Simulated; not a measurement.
**Ti₃O₅: geometry relaxation (part 1 of 3)**

- system: Ti₃O₅ (C2/c, 16 atoms in the cell)
- method: DFT r2SCAN, scalar-relativistic, plane waves, PAW, spin-polarised

The structure derives from an entry of the Crystallography Open Database. It belongs to a series of runs on one base structure; here: structure reported for this formula (C2/c, No. 15). Figures and captions count atoms from 1; the log counts them from 0 in places.

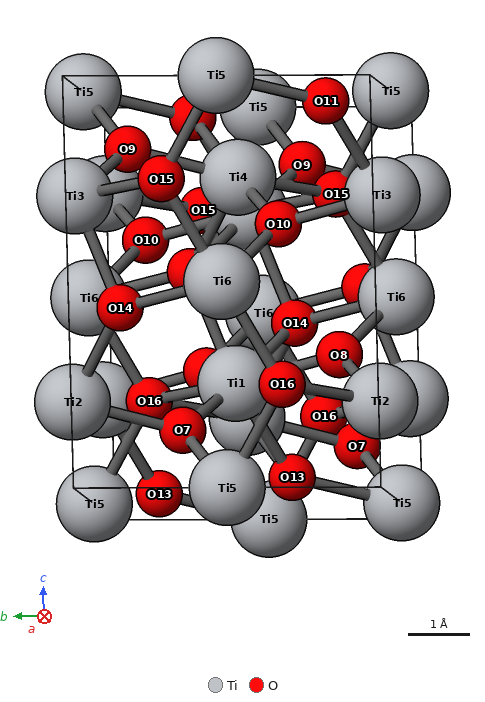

The input geometry (ball-and-stick view of the cell 2 times as large as that of the calculation, set on its symmetry axes, seen at an oblique angle; atoms are numbered from 1 in the order of the input). An atom can appear more than once, as a periodic image.

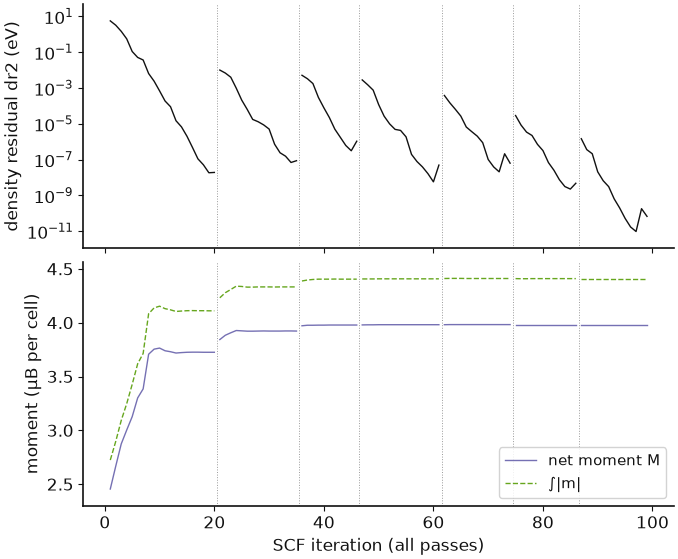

Convergence of the self-consistent field: density residual dr2 and magnetic moment against the SCF iteration. The dotted lines part the SCF passes of the relaxation: geometry steps, rejected trials and re-solves on a re-selected basis. The 7 passes take 11 to 20 iterations each, 99 in all. The net moment goes from 2.5 to 4.0 μB per cell.

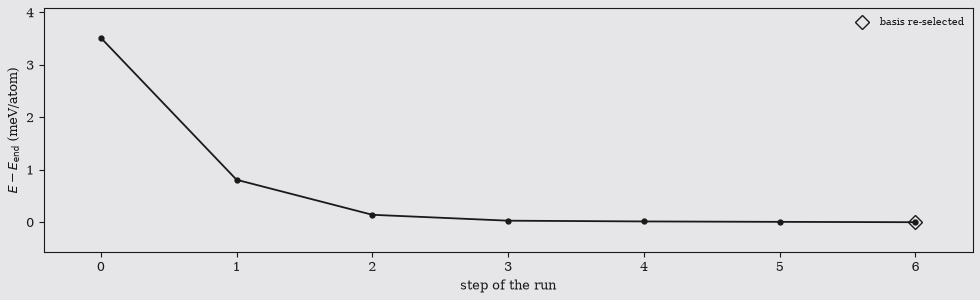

Progress of the relaxation, step by step (the first geometry is step 0 here and step 1 in the log).

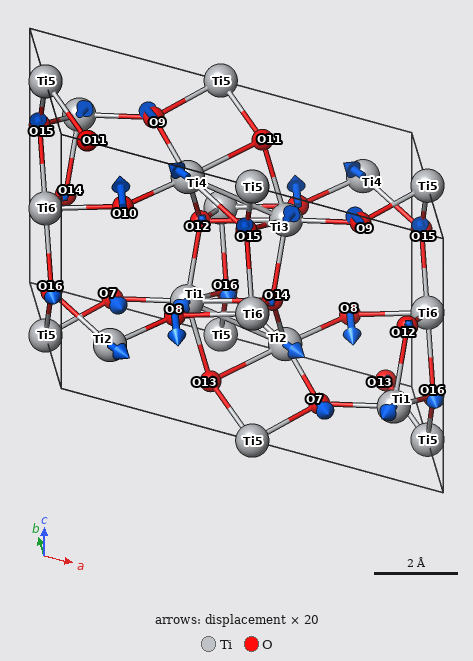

The starting structure with the displacements (without the part carried along by the change of the cell) as blue arrows, magnified 20 times (ball-and-stick view of the cell 2 times as large as that of the calculation, set on its symmetry axes, seen at an oblique angle). The largest moves relative to the cell, 0.052 Å, are those of O7, O8, O9 and O10. By element the largest moves are O 0.052 Å, Ti 0.037 Å. The volume changes by +0.1 %, with a 10.115 → 10.209 Å (+0.9 %), b 5.074 → 5.042 Å (−0.6 %), c 7.182 → 7.145 Å (−0.5 %), β 112.0° → 111.7°. Among the contacts that change: Ti1–Ti2 2.802 → 2.859 Å, Ti1–O14 2.176 → 2.196 Å, Ti1–O13 2.038 → 2.023 Å, Ti1–O12 1.990 → 2.004 Å. Among the angles that change: Ti2–O8–Ti6 130.9° → 133.3°. The space group stays C2/c (No. 15). The energy falls by 3.5 meV per atom in 5 geometry steps. The largest force component goes from 0.33 to 0.0014 eV/Å. The pressure goes from −0.38 to 0.00 GPa. A last SCF at the same geometry on a re-selected plane-wave basis shifts the energy by next to nothing (0.0 meV per atom). (Atoms are counted from 1 in the order of the input.)

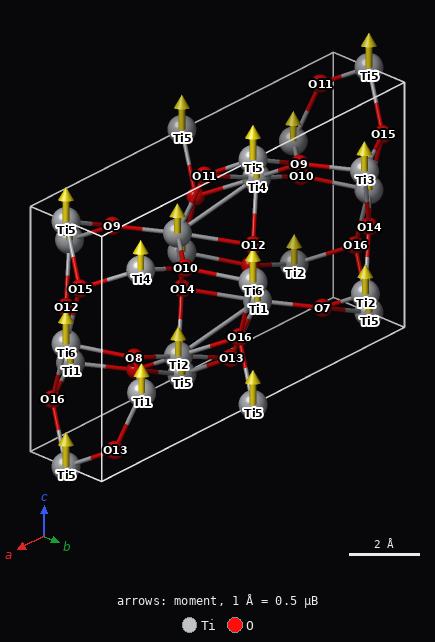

Magnetic moments of the sites as yellow arrows (ball-and-stick view of the cell 2 times as large as that of the calculation, set on its symmetry axes, seen at an oblique angle; atoms are numbered from 1 in the order of the input); small moments hardly show. The run is collinear, so the axis drawn is arbitrary. Site moments: Ti5, Ti6 (0.51 μB); Ti1, Ti2, Ti3, Ti4 (0.44 μB). They are counted near the atoms and needn't add up to the moment of the cell.

These pictures come from the run below.

The input
```yaml
crystal:
  lattice:
    - [5.0574973894, -2.53695, 0.0]
    - [5.0574973894, 2.53695, 0.0]
    - [-2.6939770343, 0.0, 6.6572836716]
  atoms:
    - { symbol: Ti, position: [0.8588, 0.884, 0.2814], spin: 0.46 }
    - { symbol: Ti, position: [0.116, 0.1412, 0.2186], spin: 0.46 }
    - { symbol: Ti, position: [0.1412, 0.116, 0.7186], spin: 0.46 }
    - { symbol: Ti, position: [0.884, 0.8588, 0.7814], spin: 0.46 }
    - { symbol: Ti, position: [0.5, 0.5, 0.0], spin: 0.55 }
    - { symbol: Ti, position: [0.5, 0.5, 0.5], spin: 0.55 }
    - { symbol: O, position: [0.5244, 0.8536, 0.1542] }
    - { symbol: O, position: [0.1464, 0.4756, 0.3458] }
    - { symbol: O, position: [0.4756, 0.1464, 0.8458] }
    - { symbol: O, position: [0.8536, 0.5244, 0.6542] }
    - { symbol: O, position: [0.9245, 0.2375, 0.9433] }
    - { symbol: O, position: [0.7625, 0.0755, 0.5567] }
    - { symbol: O, position: [0.0755, 0.7625, 0.0567] }
    - { symbol: O, position: [0.2375, 0.9245, 0.4433] }
    - { symbol: O, position: [0.3123, 0.6877, 0.75] }
    - { symbol: O, position: [0.6877, 0.3123, 0.25] }
basis:
  ecutwfc: 500
kpoints:
  mp_grid: { grid: [8, 8, 6] }
hamiltonian:
  xc: r2scan
scf:
  occupations: { method: gaussian, width: 0.1 }
output:
  forces: true
  stress: true
  eigenvalues: true
  populations: true
magnetization:
  spin_polarized: true
relax:
  adjacent_minimum: "off"
  f_tol: 0.01
  max_steps: 80
  cell: { stress_tol: 0.05 }
```

Command:
```bash
dft run input.yaml --threads 1 --pin off --max-ram 3072MiB --backend cpu --events-out ev --progress --plain --runs-dir out
```

Output
```
Engine: dft, aarch64-unknown-linux-gnu
Pseudopotentials: kind: paw
Pseudopotential: Ti, paw, valence charge 12, recommended cutoff 500 eV (meta_gga), Ti.paw
Pseudopotential: O, paw, valence charge 6, recommended cutoff 500 eV (meta_gga), O.paw
Functional definition: r2SCAN
  parameter k0 = 0.174
  parameter k1 = 0.065
  parameter a1 = 4.9479
  exchange = r2scan_x(k0 = k0, k1 = k1, a1 = a1)
  correlation = r2scan_c
Crystal: 16 atoms, lattice volume = 170.834 Å³
Basis set: ecut = 500 eV, 4333 PW (Γ), exchange–correlation on 180×180×216 points (64 copies of the dense FFT grid, shifted against one another)
Bands: 84, of which v1, the nominal top of the filled ones, is band 66 counted from 1 (65 counted from 0)
Symmetry: 4 space group operations
Space group: C2/c (ITA 15), of the structure as read, at distance tolerance 5.5e-5 Å
Magnetic group: BNS 15.85 (UNI 92), of the structure as read, at distance tolerance 5.5e-5 Å
k-points: 114 of 384
Non-local potential: Ti, projectors of the file, l = 0: 3, l = 1: 2, l = 2: 3, l = 3: 1
Non-local potential: O, projectors of the file, l = 0: 2, l = 1: 2, l = 2: 1
PAW form: soft (Blöchl's): semilocal exchange-correlation on the pseudo side does not see the compensation charge
PAW frozen core: Ti, regenerated for the run's functional (the file was generated under x = pbe(κ = 0.804, μ = 0.2195149727645171), c = pbe(β = 0.06672455060314922))
PAW frozen core: O, regenerated for the run's functional (the file was generated under x = pbe(κ = 0.804, μ = 0.2195149727645171), c = pbe(β = 0.06672455060314922))
PAW one-centre angular grid: Ti, 590 points (default); XC on 160 Gauss nodes
PAW one-centre angular grid: O, 302 points (default); XC on 160 Gauss nodes
Initial density: superposition of atomic densities (chi_scale 0.1, normalization cell, long waves kept (reshape's long-wave potential 0.01 eV rms))
Starting moments: Σ|m| = 2.94 μB on 6 of 16 sites
Initial wavefunctions: pseudopotential atomic-orbital guess
Functional: x = r2scan, c = r2scan; τ floored in thin density (d = 2e-4 eV/Å³)
SCF iter   1: F=—  HF=-20737.911909 eV  |F-HF|=—  |Δ(HF+E_count)|=         —  Δρ=2.95e-2 (↑2.71e-2 ↓2.95e-2)  dr2=5.65e0  dr2_τ=3.11e-1  dr2_m=3.86e-2  M=2.455 μB ∫|m|=2.724 μB  β_m=1.00  ethr=3.10e-3  ⟨swp⟩=5.2  Hψ=72208  notcnv=0
Mixer restart at iter 1: flushing history
preconditioner: auto → Kerker (q_TF=auto, 2.614 Å⁻¹)  [metal: Δε(μ)=0.003 eV  Ē_g=11.108 eV  σ=0.100 eV  W_gap=0.02  n_scr=48 (ndim 8)  ℏωp=26.0 eV  f_vac=0.000  D(μ)=11.58/eV (n_scr^D=116)]
spin=Collinear: Kerker preconditioning applied to the charge; magnetization (m = ρ↑ − ρ↓) channel mixes plain (no charge-response kernel on spin).
SCF iter   2: F=—  HF=-20737.644847 eV  |F-HF|=—  |Δ(HF+E_count)|=   2.67e-1  Δρ=2.17e-2 (↑2.17e-2 ↓2.07e-2)  dr2=3.23e0  dr2_τ=3.39e-2  dr2_m=1.09e-2  M=2.668 μB ∫|m|=2.898 μB  β_m=0.73  ethr=3.10e-3  ⟨swp⟩=2.0  Hψ=24380  notcnv=0  defer=1449  κ⁻¹=1.0e0(r=1)
SCF iter   3: F=—  HF=-20737.635468 eV  |F-HF|=—  |Δ(HF+E_count)|=   9.38e-3  Δρ=1.44e-2 (↑1.44e-2 ↓1.34e-2)  dr2=1.47e0  dr2_τ=1.49e-2  dr2_m=5.06e-3  M=2.874 μB ∫|m|=3.092 μB  β_m=1.00  ethr=2.44e-3  ⟨swp⟩=2.7  Hψ=27760  notcnv=0  defer=1449  κ⁻¹=1.7e-1(r=2)
SCF iter   4: F=—  HF=-20737.745083 eV  |F-HF|=—  |Δ(HF+E_count)|=   1.10e-1  Δρ=7.54e-3 (↑7.54e-3 ↓7.18e-3)  dr2=5.60e-1  dr2_τ=4.00e-3  dr2_m=5.35e-4  M=3.003 μB ∫|m|=3.248 μB  β_m=1.00  ethr=1.11e-3  ⟨swp⟩=2.0  Hψ=22927  notcnv=0  defer=1447  κ⁻¹=4.6e-2(r=3)
SCF iter   5: F=—  HF=-20737.646873 eV  |F-HF|=—  |Δ(HF+E_count)|=   9.82e-2  Δρ=4.08e-3 (↑3.89e-3 ↓4.08e-3)  dr2=1.10e-1  dr2_τ=1.73e-3  dr2_m=5.73e-4  M=3.127 μB ∫|m|=3.427 μB  β_m=1.00  ethr=4.24e-4  ⟨swp⟩=2.2  Hψ=30466  notcnv=0  defer=1552  κ⁻¹=2.8e-3(r=4)
SCF iter   6: F=—  HF=-20737.686278 eV  |F-HF|=—  |Δ(HF+E_count)|=         —  Δρ=3.43e-3 (↑3.05e-3 ↓3.43e-3)  dr2=5.13e-2  dr2_τ=1.12e-3  dr2_m=1.95e-3  M=3.301 μB ∫|m|=3.618 μB  β_m=1.00  ethr=8.31e-5  ⟨swp⟩=2.0  Hψ=23032  notcnv=0  defer=1567
Mixer restart at iter 6: flushing history
SCF iter   7: F=—  HF=-20737.704926 eV  |F-HF|=—  |Δ(HF+E_count)|=   1.86e-2  Δρ=2.64e-3 (↑2.41e-3 ↓2.64e-3)  dr2=3.69e-2  dr2_τ=6.39e-4  dr2_m=9.35e-4  M=3.385 μB ∫|m|=3.714 μB  β_m=1.00  ethr=3.89e-5  ⟨swp⟩=1.0  Hψ=19152  notcnv=0  defer=1590  κ⁻¹=1.0e0(r=1)
SCF iter   8: F=—  HF=-20737.721202 eV  |F-HF|=—  |Δ(HF+E_count)|=   1.63e-2  Δρ=9.70e-4 (↑9.54e-4 ↓9.70e-4)  dr2=6.46e-3  dr2_τ=5.59e-5  dr2_m=1.66e-4  M=3.707 μB ∫|m|=4.083 μB  β_m=1.00  ethr=2.80e-5  ⟨swp⟩=2.0  Hψ=34771  notcnv=0  defer=1590  κ⁻¹=3.6e-3(r=2)
SCF iter   9: F=—  HF=-20737.723760 eV  |F-HF|=—  |Δ(HF+E_count)|=   2.56e-3  Δρ=5.99e-4 (↑5.99e-4 ↓5.91e-4)  dr2=2.42e-3  dr2_τ=2.51e-5  dr2_m=4.00e-5  M=3.754 μB ∫|m|=4.137 μB  β_m=1.00  ethr=4.90e-6  ⟨swp⟩=2.7  Hψ=34738  notcnv=0  defer=1590  κ⁻¹=2.1e-3(r=3)
SCF iter  10: F=—  HF=-20737.724364 eV  |F-HF|=—  |Δ(HF+E_count)|=   6.05e-4  Δρ=4.81e-4 (↑3.86e-4 ↓4.81e-4)  dr2=6.93e-4  dr2_τ=1.67e-5  dr2_m=9.26e-5  M=3.764 μB ∫|m|=4.153 μB  β_m=1.00  ethr=1.83e-6  ⟨swp⟩=2.7  Hψ=34743  notcnv=0  defer=1590  κ⁻¹=2.1e-3(r=4)
SCF iter  11: F=—  HF=-20737.724680 eV  |F-HF|=—  |Δ(HF+E_count)|=   3.16e-4  Δρ=2.54e-4 (↑2.54e-4 ↓2.45e-4)  dr2=1.89e-4  dr2_τ=4.50e-6  dr2_m=3.42e-5  M=3.739 μB ∫|m|=4.130 μB  β_m=1.00  ethr=5.25e-7  ⟨swp⟩=2.0  Hψ=31810  notcnv=0  defer=1590  κ⁻¹=6.4e-4(r=5)
SCF iter  12: F=—  HF=-20737.724745 eV  |F-HF|=—  |Δ(HF+E_count)|=   6.48e-5  Δρ=1.57e-4 (↑1.57e-4 ↓1.52e-4)  dr2=9.04e-5  dr2_τ=1.63e-6  dr2_m=7.79e-6  M=3.730 μB ∫|m|=4.119 μB  β_m=1.00  ethr=1.43e-7  ⟨swp⟩=2.0  Hψ=32329  notcnv=0  defer=1590  κ⁻¹=4.4e-4(r=6)
SCF iter  13: F=—  HF=-20737.724766 eV  |F-HF|=—  |Δ(HF+E_count)|=   2.12e-5  Δρ=8.38e-5 (↑8.38e-5 ↓6.34e-5)  dr2=1.49e-5  dr2_τ=3.19e-7  dr2_m=1.20e-6  M=3.718 μB ∫|m|=4.104 μB  β_m=1.00  ethr=6.85e-8  ⟨swp⟩=2.0  Hψ=34305  notcnv=0  defer=1590  κ⁻¹=3.6e-5(r=7)
SCF iter  14: F=—  HF=-20737.724794 eV  |F-HF|=—  |Δ(HF+E_count)|=   2.81e-5  Δρ=5.51e-5 (↑5.51e-5 ↓3.96e-5)  dr2=6.76e-6  dr2_τ=1.17e-7  dr2_m=4.32e-7  M=3.722 μB ∫|m|=4.108 μB  β_m=1.00  ethr=1.13e-8  ⟨swp⟩=2.0  Hψ=33666  notcnv=0  defer=1590  κ⁻¹=1.2e-5(r=8)
SCF iter  15: F=—  HF=-20737.724805 eV  |F-HF|=—  |Δ(HF+E_count)|=   1.05e-5  Δρ=2.61e-5 (↑2.61e-5 ↓2.23e-5)  dr2=2.03e-6  dr2_τ=2.49e-8  dr2_m=5.52e-8  M=3.725 μB ∫|m|=4.111 μB  β_m=1.00  ethr=5.12e-9  ⟨swp⟩=2.0  Hψ=34292  notcnv=0  defer=1590  κ⁻¹=5.3e-6(r=8)
SCF iter  16: F=—  HF=-20737.724806 eV  |F-HF|=—  |Δ(HF+E_count)|=   1.57e-6  Δρ=1.27e-5 (↑1.27e-5 ↓1.15e-5)  dr2=4.85e-7  dr2_τ=7.59e-9  dr2_m=1.64e-8  M=3.726 μB ∫|m|=4.112 μB  β_m=1.00  ethr=1.53e-9  ⟨swp⟩=2.0  Hψ=33254  notcnv=0  defer=1590  κ⁻¹=5.4e-5(r=8)
SCF iter  17: F=—  HF=-20737.724807 eV  |F-HF|=—  |Δ(HF+E_count)|=   2.57e-7  Δρ=6.17e-6 (↑6.17e-6 ↓5.76e-6)  dr2=1.11e-7  dr2_τ=2.64e-9  dr2_m=9.64e-9  M=3.726 μB ∫|m|=4.111 μB  β_m=1.00  ethr=3.68e-10  ⟨swp⟩=2.0  Hψ=33490  notcnv=0  defer=1590  κ⁻¹=1.9e-5(r=8)
SCF iter  18: F=—  HF=-20737.724807 eV  |F-HF|=—  |Δ(HF+E_count)|=   1.99e-7  Δρ=4.20e-6 (↑4.20e-6 ↓3.64e-6)  dr2=5.16e-8  dr2_τ=1.23e-9  dr2_m=7.63e-9  M=3.725 μB ∫|m|=4.111 μB  β_m=1.00  ethr=8.41e-11  ⟨swp⟩=2.0  Hψ=33941  notcnv=0  defer=1590  κ⁻¹=3.2e-5(r=8)
SCF iter  19: F=—  HF=-20737.724807 eV  |F-HF|=—  |Δ(HF+E_count)|=   5.65e-8  Δρ=2.32e-6 (↑2.28e-6 ↓2.32e-6)  dr2=1.85e-8  dr2_τ=3.99e-10  dr2_m=1.69e-9  M=3.725 μB ∫|m|=4.110 μB  β_m=1.00  ethr=3.91e-11  ⟨swp⟩=2.0  Hψ=32690  notcnv=0  defer=1590  κ⁻¹=3.1e-5(r=8)
SCF iter  20: F=-20737.724807 eV  HF=-20737.724807 eV  |F-HF|=7.85e-9  |Δ(HF+E_count)|=   4.57e-8  Δρ=2.13e-6 (↑2.13e-6 ↓1.24e-6)  dr2=1.93e-8  dr2_τ=2.39e-10  dr2_m=1.14e-9  M=3.725 μB ∫|m|=4.110 μB  ethr=1.40e-11  ⟨swp⟩=8.2  Hψ=71920  notcnv=0
SCF 1 converged in 20 iterations: F = -20737.724807 eV  dr2 = 1.93e-8
  greatest PAW one-centre occupation: 1.001 electrons in one spin orbital (limit 2), on the Ti atom at site 5 (counted from 0), in its partial waves of l = 1
relax step   1: F+E_penalty+E_count = -20737.72480700 eV  Δ(F+E_penalty+E_count) = +0.000e0 eV  max|allowed force component| = 3.322e-1 eV/Å  Δτ_max = 0.0000 Å  P = -0.377 GPa  Ω = 170.834 Å³  (20 SCF iters, dr2 threshold 1.00e-7 eV, accepted)
Crystal: 16 atoms, lattice volume = 170.886 Å³
Basis set: ecut = 500 eV, 4355 PW (Γ), exchange–correlation on 180×180×216 points (64 copies of the dense FFT grid, shifted against one another)
Initial density: handed on by an earlier stage of this run
Starting moments: Σ|m| = 2.94 μB on 6 of 16 sites; this step starts from the density that it was given
Initial wavefunctions: those handed on with the density
iter 1 solved again at ethr=7.29e-6 eV; its pass at ethr=3.10e-3 eV (dr2=9.62e-3 eV) is discarded
```

Timing: a run of the r2SCAN cell relaxation behind this (16 atoms in its input) took 99 min of wall time on one thread of Arm Neoverse V2, with a peak memory of 2.6 GiB. The host was shared with other jobs. The program was a development build.
